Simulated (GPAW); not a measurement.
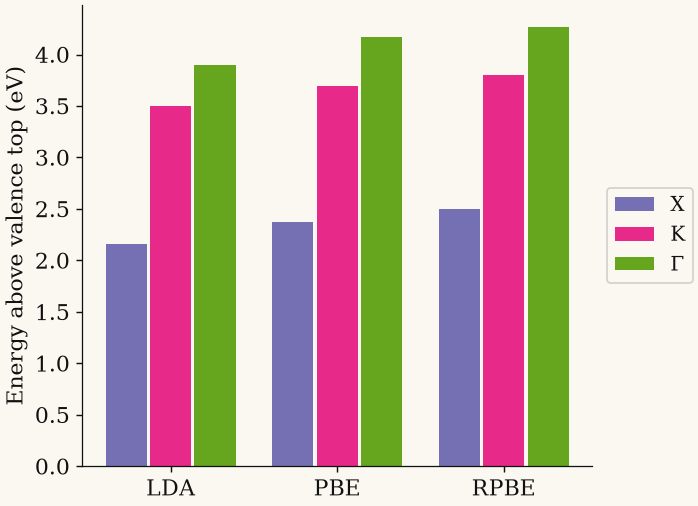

Lowest conduction level at each named k point, counted from the valence-band top at Γ, by several methods on one cell of rocksalt CaS, space group Fm-3m (No. 225), 2 atoms in the primitive cell; cubic a = 5.686 Å. All runs are without spin-orbit coupling and carry no moments.

How do the methods rank at X?

From low to high: LDA 2.16, PBE 2.37, RPBE 2.50 eV.

Do the methods agree on which of these conduction levels is lowest?

Yes: all put it at X.

| method | program | X (eV) | K (eV) | Γ (eV) |
| --- | --- | --- | --- | --- |
| LDA | GPAW | 2.16 | 3.50 | 3.90 |
| PBE | GPAW | 2.37 | 3.69 | 4.17 |
| RPBE | GPAW | 2.50 | 3.80 | 4.27 |

Settings. LDA: the program's PAW data sets (release 1.2.1) made for this functional, 8×8×8 k mesh, 600 eV cutoff, Gaussian smearing of 0.02 eV (GPAW 26.7.0). PBE: GPAW PAW data sets (gpaw-data 1.2.1), 8×8×8 k mesh, 600 eV cutoff, Fermi-Dirac smearing of 0.05 eV (GPAW). RPBE: the program's PAW data sets (release 1.2.1) made for this functional, 8×8×8 k mesh, 600 eV cutoff, Gaussian smearing of 0.02 eV (GPAW 26.7.0).

LDA, GGA and most meta-GGA functionals understate gaps.

Wall-clock times with 2 atoms in the input: PBE single point, 16 s on one thread of Arm Neoverse V1; LDA single point, 17 s on one thread of AMD EPYC 7R43 (Zen 3); RPBE single point, 22 s on one thread of AMD EPYC 7R43 (Zen 3). Each time covers all that its run computed. The hosts were shared with other jobs.
